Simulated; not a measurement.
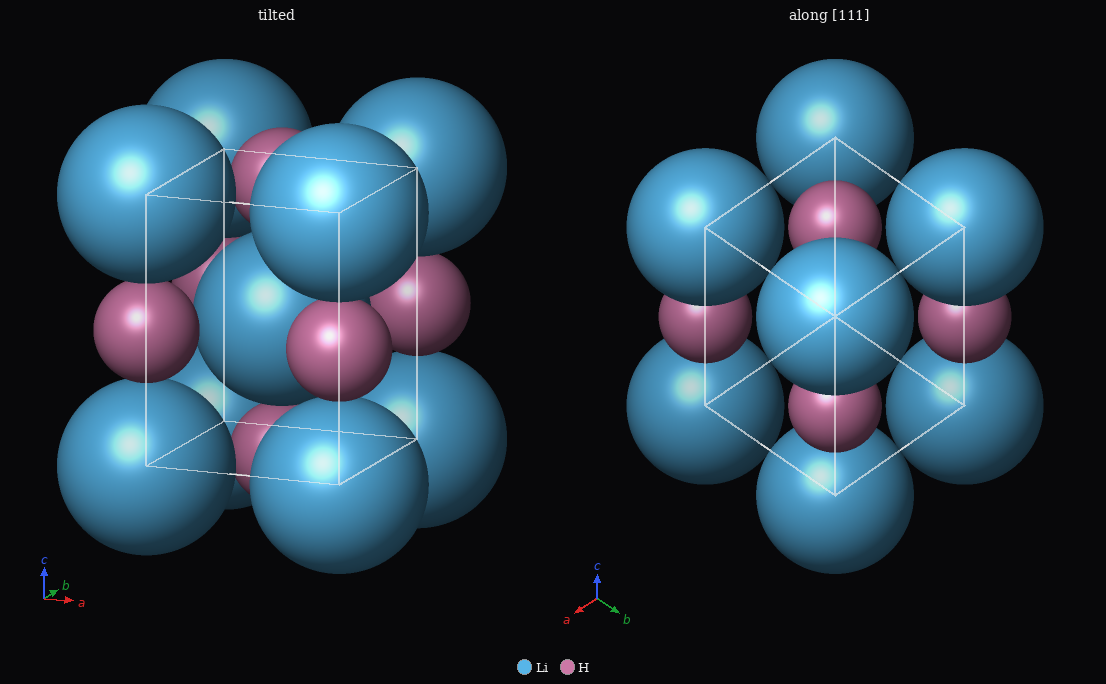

The crystal in a space-filling representation, seen slightly off an axis and along [111]. The conventional unit cell is outlined; an atom on or near a face, edge or corner is repeated at each equivalent position.

Give a description of the structure.

- The material is LiH.
- The lattice is body-centred tetragonal and the space group I4/mmm (No. 139).
- One cell contains 2 Li, 2 H, 4 atoms in all.
- The coordination shell of Li holds six H in an octahedral arrangement. Each H has six Li in an octahedral arrangement.

It goes back to a structure based on an entry of the Crystallography Open Database. The cell was then strained or its atoms displaced on purpose. A calculation with the program used it as input.

Cost: the PBE single point behind this (2 atoms in its input) took 1.1 s of wall time on 4 threads of Intel Xeon at 2.5 GHz (Skylake/Cascade Lake), with a peak memory of 0.29 GiB. The host was shared, and the program was a development build.
